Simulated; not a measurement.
Run report: Si₁₂HO₂₄ (charge +1), geometry relaxation (part 3 of 3)

Continued. System: Si₁₂HO₂₄ (defect cell, 37 atoms in the cell, total charge +1). Method: DFT PBEsol, scalar-relativistic, plane waves, PAW, PAW set soft_1, no spin polarisation; cutoff 420 eV, 2×2×1 k-mesh, Gaussian smearing of 0.05 eV. The structure derives from an entry of the Crystallography Open Database. It belongs to a series of runs on one base structure; here: end point A relaxed.

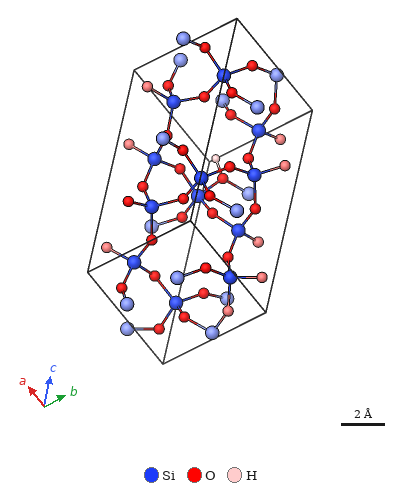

The geometry at step 11 of the log (ball-and-stick view of the cell of the calculation, seen at an oblique angle; neighbours outside the cell are drawn fainter).

## Trajectory as extended XYZ, continued
```
37
Lattice="-2.4605 4.2617 5.4163 4.9210 0.0000 5.4163 4.9210 8.5234 0.0000" Properties=species:S:1:pos:R:3:forces:R:3 step=7 energy=-20979.60447
Si    7.2188    8.4675    4.5237    0.0377  -0.0722   0.0494
Si    3.7435    1.8935    6.3395    0.2865   0.0963   0.1015
Si    1.2588    2.1092    2.7232   -0.1416  -0.1780  -0.1809
O     6.2459    9.6437    3.9922    0.0218   0.2083   0.0464
O     0.1970    1.2276    1.7066    0.0652   1.3743  -0.0565
O     0.8184    4.8048    5.5269    0.1562   0.0559  -0.1094
O     0.6501    3.5410    3.1488   -0.1560  -0.0487   0.0587
O     2.6561    2.3452    1.9773    0.0276  -0.1238   0.0132
O     3.7518   11.6823    5.0631    0.0285  -0.1405  -0.0376
Si    4.8948    4.2495    4.5335   -0.0876  -0.0320   0.0335
Si    6.2884    6.2274    6.3366   -0.0259  -0.0151   0.0537
Si    3.7524    6.6789    2.8201   -0.0264  -0.2286   0.0638
O     4.0180    5.4902    3.8968    0.1325   0.1538  -0.1605
O     2.8424    6.1008    1.6112   -0.1137   0.1369   0.1475
O     3.0105    9.2765    5.8769   -0.1771   0.1712   0.0570
O     3.2336    8.0404    3.5063    0.0260  -0.1029   0.0879
O     5.1467    7.3157    2.0020   -0.0010  -1.0959   0.1119
O     1.2696    7.3854    5.1338    0.0342   0.0692   0.1170
Si   -0.1798    4.2438    4.3713    0.0036   0.0711   0.0540
Si    1.2718    6.1955    6.2413   -0.0542  -0.0158  -0.0471
Si    3.7574    6.5302    8.0469    0.0156   0.0128   0.0524
O     3.7867    5.4108    9.2240    0.0642   0.0066  -0.0752
O     2.7498    6.0180    6.8767   -0.0321   0.0925   0.0455
O     5.8475    4.7930    5.7285    0.0117  -0.0027  -0.0534
O     3.2801    7.9340    8.6994   -0.1033  -0.0617   0.0399
O     5.2499    6.7554    7.4607   -0.0103  -0.0850  -0.0860
O     4.0168    3.0379    5.2224    0.1145   0.0119   0.0856
Si    2.1834    8.6132    4.6240    0.0365  -0.0224  -0.0678
Si    3.6814   10.6789    6.3132    0.1584  -0.0497  -0.0482
Si    6.1930   10.8277    8.1260    0.0550   0.0268  -0.0280
O     6.1842    9.7325    9.3210    0.0738  -0.0367   0.0215
O     5.1062   10.3819    6.9976   -0.0758  -0.0160  -0.0170
O     8.1319    9.0371    5.7271   -0.1124  -0.0740  -0.0675
O     5.7151   12.2557    8.7226    0.0135   0.0276  -0.0129
O     2.7620    2.4742    7.4868   -0.2096  -0.0684  -0.0685
O     6.2952    7.2798    5.0984    0.0790  -0.0286  -0.0524
H     5.1341    8.4712    1.8659   -0.1154  -0.0164  -0.0722
37
Lattice="-2.4605 4.2617 5.4163 4.9210 0.0000 5.4163 4.9210 8.5234 0.0000" Properties=species:S:1:pos:R:3:forces:R:3 step=8 energy=-20979.68250
Si    7.2199    8.4742    4.5220   -0.0212  -0.0358   0.0088
Si    3.7444    1.9086    6.3370    0.0998   0.0433   0.0672
Si    1.2573    2.1224    2.7204   -0.0206  -0.1338  -0.0189
O     6.2468    9.6534    3.9886    0.0366   0.1208   0.0221
O     0.1997    1.2752    1.6969    0.0085   0.4078  -0.0590
O     0.8212    4.8101    5.5281    0.1140   0.0113  -0.0936
O     0.6496    3.5491    3.1546   -0.1157   0.0047   0.0309
O     2.6564    2.3511    1.9788    0.0524  -0.0907   0.0235
O     3.7600   11.6717    5.0660    0.0082  -0.1017   0.0131
Si    4.8930    4.2513    4.5348    0.0030  -0.0496   0.0430
Si    6.2844    6.2300    6.3384   -0.0520   0.0124   0.0025
Si    3.7522    6.6649    2.8222   -0.1743  -0.1966   0.0281
O     4.0184    5.4849    3.8963    0.0891   0.1039  -0.0912
O     2.8320    6.0972    1.6192   -0.0627   0.1143   0.1154
O     3.0130    9.2676    5.8739   -0.1475   0.0972   0.0768
O     3.2381    8.0246    3.5116    0.0901  -0.0378   0.0152
O     5.1490    7.2736    2.0034   -0.0174   0.0781   0.0090
O     1.2709    7.3887    5.1385   -0.0056   0.0552   0.0761
Si   -0.1792    4.2438    4.3780   -0.0046   0.0960   0.0625
Si    1.2701    6.1999    6.2446   -0.0458  -0.0223  -0.0450
Si    3.7538    6.5285    8.0518    0.0223  -0.0213   0.0388
O     3.7870    5.4086    9.2274    0.0247  -0.0041  -0.0369
O     2.7450    6.0219    6.8824    0.0000   0.0544   0.0362
O     5.8443    4.7978    5.7273    0.0412  -0.0036  -0.0397
O     3.2757    7.9295    8.7042   -0.0627  -0.0128   0.0142
O     5.2432    6.7526    7.4608    0.0106  -0.0433  -0.0828
O     4.0160    3.0477    5.2228    0.0266   0.0301   0.0297
Si    2.1896    8.6073    4.6216   -0.0499  -0.0122  -0.0826
Si    3.6874   10.6620    6.3125    0.2301  -0.0289  -0.1822
Si    6.1932   10.8256    8.1239    0.0072   0.0590   0.0604
O     6.1937    9.7292    9.3187    0.0736  -0.0141  -0.0028
O     5.1102   10.3711    6.9966   -0.0384  -0.0369   0.0145
O     8.1333    9.0502    5.7213   -0.0255  -0.0447   0.0061
O     5.7127   12.2550    8.7201   -0.0001  -0.0214  -0.0195
O     2.7546    2.4806    7.4804   -0.1209  -0.0481  -0.0765
O     6.2989    7.2848    5.1002    0.0791  -0.0271  -0.0154
H     5.1276    8.4556    1.8468   -0.0525  -0.3022   0.0522
37
Lattice="-2.4605 4.2617 5.4163 4.9210 0.0000 5.4163 4.9210 8.5234 0.0000" Properties=species:S:1:pos:R:3:forces:R:3 step=9 energy=-20979.67784 accepted=F
Si    7.2488    8.4726    4.5077   -0.0101  -0.0983  -0.1081
Si    3.7720    1.8895    6.3139   -0.1789   0.3786   0.0978
Si    1.2450    2.0962    2.7694    0.0191   0.1317  -0.0903
O     6.2427    9.6673    4.0692   -0.0566   0.0057   0.0334
O     0.1803    1.3141    1.7436    0.0066   0.0110  -0.1398
O     0.8686    4.8766    5.4211   -0.2332   0.0282  -0.0021
O     0.6363    3.5343    3.1561   -0.0681   0.0437   0.0488
O     2.6741    2.2275    2.0600   -0.1449   0.1436  -0.1180
O     3.7745   11.6981    5.1048    0.0225   0.0508  -0.0783
Si    4.9699    4.2292    4.5278   -0.1295  -0.0363  -0.2073
Si    6.3125    6.1910    6.2952    0.0933   0.1334   0.0576
Si    3.7332    6.6649    2.8916    0.2574  -0.2306   0.0309
O     4.1096    5.5010    3.9381   -0.0632  -0.0863   0.0235
O     2.8010    6.1304    1.6975   -0.1096   0.0122   0.1099
O     2.8955    9.3187    5.9567    0.1091   0.0049  -0.2481
O     3.2647    8.0041    3.6514   -0.1856  -0.0317  -0.0578
O     5.1273    7.2710    2.0430   -0.0067   0.5827  -0.0684
O     1.1425    7.5128    5.2285    0.0991  -0.1050  -0.2115
Si   -0.1911    4.2601    4.3592    0.2669   0.0568  -0.1182
Si    1.2226    6.2389    6.2319    0.2871  -0.2082   0.2120
Si    3.7349    6.5182    7.9905   -0.0862   0.0868  -0.2765
O     3.7694    5.3904    9.1540   -0.0268  -0.0680   0.1433
O     2.7174    6.0522    6.8191   -0.0311   0.0304  -0.0429
O     6.0134    4.7274    5.6662   -0.2390   0.1664   0.1255
O     3.2709    7.9234    8.6397    0.0725  -0.1187   0.1170
O     5.1948    6.7226    7.3297    0.0645  -0.0835   0.0738
O     4.0777    3.0451    5.2207    0.0564  -0.0686   0.0417
Si    2.1506    8.6386    4.6643   -0.0562   0.2172   0.2433
Si    3.6733   10.6706    6.3272   -0.1059  -0.1411   0.2858
Si    6.1773   10.8543    8.0986   -0.0496  -0.1151  -0.1483
O     6.2398    9.7935    9.3188    0.0814  -0.0688  -0.0337
O     5.0537   10.3123    7.0488    0.0609   0.0797  -0.0736
O     8.2006    9.0087    5.6956    0.0981   0.0922   0.0126
O     5.6831   12.3040    8.6361    0.0724  -0.0757   0.1028
O     2.6882    2.4825    7.3618    0.1000  -0.0493   0.0199
O     6.3871    7.2216    5.0386    0.0175   0.0081   0.1528
H     5.1013    8.3866    1.8957   -0.0034  -0.6787   0.0904
37
Lattice="-2.4605 4.2617 5.4163 4.9210 0.0000 5.4163 4.9210 8.5234 0.0000" Properties=species:S:1:pos:R:3:forces:R:3 step=10 energy=-20979.77210
Si    7.2283    8.4845    4.5188    0.0063   0.0435   0.0152
Si    3.7563    1.9163    6.3367    0.0935  -0.0248   0.0853
Si    1.2501    2.1219    2.7234   -0.0472  -0.0982  -0.0515
O     6.2451    9.6666    4.0061    0.0208   0.0513   0.0118
O     0.2004    1.3096    1.6960   -0.0224   0.3699  -0.0402
O     0.8406    4.8245    5.4975    0.0461   0.0041  -0.0395
O     0.6455    3.5533    3.1483   -0.0572   0.0467   0.0519
O     2.6622    2.3187    1.9968    0.0631  -0.0042   0.0120
O     3.7747   11.6718    5.0714   -0.0367  -0.0885   0.0709
Si    4.9093    4.2468    4.5358    0.0288  -0.1148   0.0661
Si    6.2852    6.2294    6.3304   -0.0571   0.0117  -0.0652
Si    3.7402    6.6543    2.8427   -0.2219  -0.1141   0.0791
O     4.0407    5.4861    3.9069    0.0257   0.0823  -0.0726
O     2.8130    6.1032    1.6479    0.0191   0.0577   0.0655
O     2.9839    9.2782    5.8922   -0.0618   0.0700   0.0688
O     3.2448    8.0106    3.5484    0.0925  -0.0010  -0.0443
O     5.1379    7.2628    2.0040   -0.0134   0.0783   0.0884
O     1.2394    7.4181    5.1592    0.0173   0.0351  -0.0006
Si   -0.1768    4.2496    4.3707    0.0533   0.0754  -0.0115
Si    1.2612    6.2067    6.2415   -0.0332  -0.0275   0.0200
Si    3.7470    6.5281    8.0400   -0.0227  -0.0590   0.0067
O     3.7842    5.4047    9.2114   -0.0107   0.0176  -0.0034
O     2.7394    6.0319    6.8685    0.0305   0.0279   0.0065
O     5.8781    4.7905    5.7145    0.0173   0.0215  -0.0164
O     3.2713    7.9278    8.6925   -0.0073  -0.0056   0.0110
O     5.2266    6.7520    7.4309    0.0371   0.0012  -0.0232
O     4.0293    3.0554    5.2257   -0.0242   0.0743  -0.0561
Si    2.1808    8.6133    4.6307   -0.1068  -0.0218  -0.0072
Si    3.6929   10.6565    6.3098    0.2602  -0.0457  -0.2589
Si    6.1905   10.8333    8.1197    0.0350   0.1042   0.0266
O     6.2099    9.7455    9.3192    0.0384  -0.0321  -0.0010
O     5.1001   10.3520    7.0101   -0.0817  -0.0171   0.0059
O     8.1513    9.0530    5.7148   -0.0348  -0.0475  -0.0198
O     5.7051   12.2679    8.7009   -0.0110  -0.0508  -0.0034
O     2.7358    2.4883    7.4531   -0.0690  -0.0267  -0.0254
O     6.3236    7.2785    5.0884    0.0407  -0.0370   0.0352
H     5.1156    8.3583    1.8670   -0.0065  -0.3563   0.0136
37
Lattice="-2.4605 4.2617 5.4163 4.9210 0.0000 5.4163 4.9210 8.5234 0.0000" Properties=species:S:1:pos:R:3:forces:R:3 step=11 energy=-20979.80863
Si    7.2309    8.4938    4.5193   -0.0163   0.0804   0.0030
Si    3.7612    1.9256    6.3384    0.0367  -0.0360   0.0236
Si    1.2465    2.1285    2.7222   -0.0149  -0.0049  -0.0318
O     6.2447    9.6774    4.0125    0.0058   0.0135  -0.0210
O     0.2018    1.3541    1.6888    0.0072   0.2877  -0.0415
O     0.8529    4.8326    5.4858    0.0037   0.0006   0.0128
O     0.6457    3.5632    3.1498    0.0373   0.0269   0.0319
O     2.6700    2.3078    2.0076    0.0189   0.0311   0.0458
O     3.7866   11.6693    5.0732   -0.0479   0.0522  -0.0139
Si    4.9149    4.2425    4.5371    0.0050  -0.0495   0.0109
Si    6.2822    6.2308    6.3243   -0.0343  -0.0089  -0.0335
Si    3.7257    6.6447    2.8533   -0.1334  -0.0573   0.0848
O     4.0478    5.4859    3.9094    0.0490  -0.0329   0.0137
O     2.7997    6.1066    1.6618    0.0110  -0.0045  -0.0417
O     2.9708    9.2839    5.8974   -0.0349   0.0024   0.0170
O     3.2486    8.0027    3.5620    0.0390   0.0804  -0.0156
O     5.1352    7.2481    2.0061    0.0250  -0.9926   0.1857
O     1.2265    7.4311    5.1689    0.0134  -0.0260  -0.0112
Si   -0.1729    4.2565    4.3707    0.0820   0.0368  -0.0634
Si    1.2593    6.2101    6.2431   -0.0119   0.0156   0.0488
Si    3.7446    6.5261    8.0377   -0.0049  -0.0140  -0.0446
O     3.7835    5.4045    9.2079   -0.0382  -0.0009   0.0548
O     2.7395    6.0368    6.8645    0.0096  -0.0024  -0.0451
O     5.8909    4.7896    5.7071    0.0092   0.0129  -0.0054
O     3.2690    7.9246    8.6898    0.0254   0.0207   0.0023
O     5.2195    6.7519    7.4181   -0.0009   0.0242   0.0338
O     4.0278    3.0637    5.2237   -0.1070   0.0400  -0.0615
Si    2.1749    8.6144    4.6321   -0.0343  -0.0150   0.0404
Si    3.7067   10.6486    6.2981    0.1005  -0.1285  -0.1081
Si    6.1885   10.8393    8.1193    0.0270   0.0472  -0.0069
O     6.2178    9.7512    9.3178   -0.0094  -0.0033  -0.0230
O     5.0982   10.3409    7.0146   -0.0079  -0.0137   0.0607
O     8.1580    9.0572    5.7131    0.0093   0.0136   0.0186
O     5.6985   12.2723    8.6951   -0.0248  -0.0271   0.0029
O     2.7230    2.4943    7.4410   -0.0024   0.0018  -0.0250
O     6.3351    7.2782    5.0853    0.0187   0.0131   0.0013
H     5.1099    8.2614    1.8754   -0.0102   0.6168  -0.0999
37
Lattice="-2.4605 4.2617 5.4163 4.9210 0.0000 5.4163 4.9210 8.5234 0.0000" Properties=species:S:1:pos:R:3:forces:R:3 step=13 energy=-20979.85459 accepted=F
Si    7.2141    8.5170    4.5322    0.0071   0.0261  -0.1548
Si    3.7563    1.9586    6.3359   -0.0393   0.0993  -0.0607
Si    1.2674    2.1979    2.7207    0.2716   0.0031   0.0423
O     6.2425    9.6930    3.9772   -0.0026  -0.0378   0.0166
O     0.2437    1.4967    1.6385   -0.0378  -0.0965  -0.0483
O     0.8017    4.8412    5.5915   -0.0608  -0.1442  -0.1059
O     0.7088    3.6281    3.2155   -0.0563   0.0770   0.0506
O     2.7231    2.4006    2.0587   -0.0591  -0.0369  -0.0025
O     3.8000   11.6512    5.0743   -0.0825   0.0287   0.0423
Si    4.8565    4.2407    4.5198    0.0575  -0.1201   0.1022
Si    6.2475    6.2372    6.3136   -0.0992  -0.0647   0.0203
Si    3.6908    6.6085    2.8053   -0.2904  -0.3769   0.0880
O     3.9777    5.4628    3.8854   -0.0373   0.1835  -0.1389
O     2.7914    6.0679    1.5898    0.1884   0.0936   0.1571
O     3.0467    9.2161    5.8393    0.0688   0.2175   0.0843
O     3.2278    7.9939    3.4707    0.1679  -0.0679  -0.1457
O     5.1509    7.1295    1.9982    0.0007   0.1258   0.0427
O     1.2616    7.3950    5.1487    0.0645   0.0338  -0.0344
Si   -0.1658    4.2751    4.4196    0.0845   0.1578  -0.0857
Si    1.2754    6.2262    6.2835   -0.0580   0.1561   0.0791
Si    3.7511    6.5246    8.0690    0.0134   0.0571  -0.1074
O     3.7771    5.4153    9.2510    0.0381  -0.0985   0.0936
O     2.7644    6.0317    6.8785    0.0375  -0.0014   0.0327
O     5.8139    4.8087    5.6965   -0.0158   0.0080  -0.0106
O     3.2655    7.9301    8.7035   -0.0372   0.0040  -0.0026
O     5.2353    6.7483    7.4635    0.0117   0.0026  -0.0018
O     3.9304    3.0812    5.1829    0.0146   0.0589  -0.0598
Si    2.1954    8.5828    4.5901   -0.1533   0.0206   0.2349
Si    3.7513   10.5947    6.2685    0.1840  -0.5929  -0.1105
Si    6.2003   10.8393    8.1323    0.0083  -0.0625   0.0912
O     6.2272    9.7421    9.3293   -0.0126   0.0823  -0.1034
O     5.1371   10.3113    7.0123   -0.1652   0.0532  -0.0842
O     8.1505    9.0803    5.7235    0.0427  -0.0069   0.0705
O     5.6780   12.2537    8.7163   -0.0658   0.0657   0.0764
O     2.7372    2.5158    7.4664   -0.0016  -0.0256  -0.0118
O     6.2948    7.3187    5.1067   -0.0049   0.0571  -0.0600
H     5.1360    8.1345    1.8636    0.0186   0.1208   0.0045
37
Lattice="-2.4605 4.2617 5.4163 4.9210 0.0000 5.4163 4.9210 8.5234 0.0000" Properties=species:S:1:pos:R:3:forces:R:3 step=14 energy=-20979.86532
Si    7.2211    8.5186    4.5251   -0.0053  -0.0006   0.0179
Si    3.7574    1.9599    6.3299    0.0191  -0.0345   0.0122
Si    1.2706    2.1953    2.7228   -0.0209   0.0127   0.0045
O     6.2449    9.6956    3.9828   -0.0114   0.0000  -0.0170
O     0.2432    1.4911    1.6388   -0.0158  -0.0048   0.0153
O     0.8100    4.8367    5.5769   -0.0109   0.0207   0.0183
O     0.7010    3.6260    3.2097   -0.0012  -0.0074   0.0044
O     2.7199    2.3912    2.0555    0.0086   0.0093   0.0027
O     3.7925   11.6560    5.0833    0.0039  -0.0184   0.0034
Si    4.8691    4.2351    4.5237   -0.0134   0.0135  -0.0204
Si    6.2500    6.2393    6.3099    0.0104   0.0034   0.0002
Si    3.6880    6.6006    2.8212    0.0311   0.0450  -0.0081
O     3.9867    5.4591    3.8926   -0.0064  -0.0044   0.0073
O     2.7883    6.0801    1.6055   -0.0027  -0.0174  -0.0277
O     3.0190    9.2235    5.8564    0.0076  -0.0169  -0.0040
O     3.2427    7.9886    3.4962   -0.0322   0.0213   0.0068
O     5.1530    7.1361    2.0113   -0.0029   0.0681  -0.0085
O     1.2502    7.3983    5.1489    0.0057   0.0004  -0.0125
Si   -0.1694    4.2750    4.4151    0.0057  -0.0109  -0.0037
Si    1.2697    6.2256    6.2789    0.0096  -0.0199   0.0005
Si    3.7501    6.5258    8.0593   -0.0058  -0.0050   0.0155
O     3.7786    5.4170    9.2466    0.0027   0.0087  -0.0098
O     2.7596    6.0319    6.8745    0.0044   0.0053  -0.0069
O     5.8275    4.8049    5.6976   -0.0045   0.0014   0.0035
O     3.2649    7.9298    8.6972    0.0089  -0.0047  -0.0006
O     5.2301    6.7556    7.4491   -0.0007  -0.0081   0.0061
O     3.9352    3.0805    5.1756    0.0041  -0.0095   0.0163
Si    2.1866    8.5845    4.5986    0.0119  -0.0023  -0.0227
Si    3.7476   10.5839    6.2697   -0.0087   0.0769   0.0087
Si    6.1973   10.8391    8.1258    0.0035   0.0151  -0.0040
O     6.2297    9.7423    9.3183    0.0056  -0.0134   0.0137
O     5.1309   10.3075    7.0095    0.0063  -0.0075   0.0009
O     8.1563    9.0774    5.7217   -0.0009   0.0018  -0.0154
O     5.6780   12.2582    8.7068    0.0043  -0.0130  -0.0058
O     2.7301    2.5168    7.4521    0.0129  -0.0035   0.0067
O     6.3043    7.3158    5.0965   -0.0028  -0.0129   0.0145
H     5.1490    8.1477    1.8890   -0.0197  -0.0881  -0.0122
37
Lattice="-2.4605 4.2617 5.4163 4.9210 0.0000 5.4163 4.9210 8.5234 0.0000" Properties=species:S:1:pos:R:3:forces:R:3 step=15 energy=-20979.86658
Si    7.2178    8.5183    4.5262    0.0023  -0.0006   0.0053
Si    3.7573    1.9595    6.3321   -0.0028  -0.0024  -0.0135
Si    1.2714    2.1963    2.7223    0.0034   0.0002   0.0012
O     6.2423    9.6940    3.9803   -0.0041   0.0052  -0.0063
O     0.2438    1.4926    1.6382   -0.0018  -0.0023   0.0059
O     0.8068    4.8372    5.5831    0.0019   0.0056   0.0004
O     0.7049    3.6275    3.2113    0.0002  -0.0013   0.0023
O     2.7223    2.3945    2.0571   -0.0012   0.0014   0.0015
O     3.7969   11.6531    5.0812   -0.0009   0.0074  -0.0088
Si    4.8639    4.2370    4.5230    0.0008  -0.0025  -0.0037
Si    6.2491    6.2383    6.3117    0.0043   0.0036   0.0000
Si    3.6868    6.6030    2.8157    0.0080   0.0016  -0.0083
O     3.9842    5.4621    3.8892   -0.0002   0.0020   0.0024
O     2.7915    6.0761    1.5984   -0.0026  -0.0018  -0.0020
O     3.0280    9.2208    5.8523   -0.0012  -0.0107  -0.0048
O     3.2369    7.9924    3.4849   -0.0031  -0.0021  -0.0035
O     5.1512    7.1372    2.0049   -0.0012  -0.0060   0.0048
O     1.2565    7.3956    5.1478    0.0021   0.0000  -0.0039
Si   -0.1665    4.2751    4.4163   -0.0113   0.0031   0.0069
Si    1.2723    6.2259    6.2812    0.0042  -0.0007   0.0009
Si    3.7514    6.5255    8.0629   -0.0019  -0.0006   0.0055
O     3.7789    5.4160    9.2490    0.0043  -0.0024   0.0002
O     2.7630    6.0327    6.8756   -0.0009  -0.0006  -0.0009
O     5.8211    4.8066    5.6981    0.0004   0.0006  -0.0005
O     3.2639    7.9292    8.7000   -0.0014  -0.0019  -0.0002
O     5.2340    6.7520    7.4569   -0.0007   0.0015   0.0018
O     3.9319    3.0825    5.1789   -0.0018  -0.0002   0.0018
Si    2.1893    8.5844    4.5968   -0.0030   0.0031   0.0142
Si    3.7501   10.5844    6.2692    0.0121  -0.0036  -0.0004
Si    6.1979   10.8382    8.1298   -0.0026   0.0034  -0.0053
O     6.2279    9.7437    9.3249    0.0024  -0.0039  -0.0038
O     5.1319   10.3073    7.0124    0.0001  -0.0023   0.0012
O     8.1554    9.0790    5.7200    0.0048   0.0017   0.0038
O     5.6761   12.2564    8.7093    0.0000   0.0039   0.0026
O     2.7323    2.5133    7.4584    0.0014  -0.0023   0.0017
O     6.3001    7.3179    5.1011   -0.0036  -0.0002  -0.0003
H     5.1412    8.1447    1.8717   -0.0062   0.0041   0.0018
```

## Results in brief

| quantity | value |
| --- | --- |
| outcome | converged |
| electrons treated | 192 |
| free energy | −20979.8666 eV |
| Fermi energy | 5.276 eV |
| final volume | 454.36 Å³ |
| largest force (length of the vector) at the end | 0.015 eV/Å |
| wall time | 97 s (CPU time 3.2 min) |
| peak memory | 0.96 GiB |

## Remarks

The program warns: the PAW datasets were made with another functional. The cell is charged and computed with a neutralising background, so its energy and pressure depend on the cell and aren't those of a real crystal. The k-point mesh may be coarse for a cell of this size, so the results may not be converged.
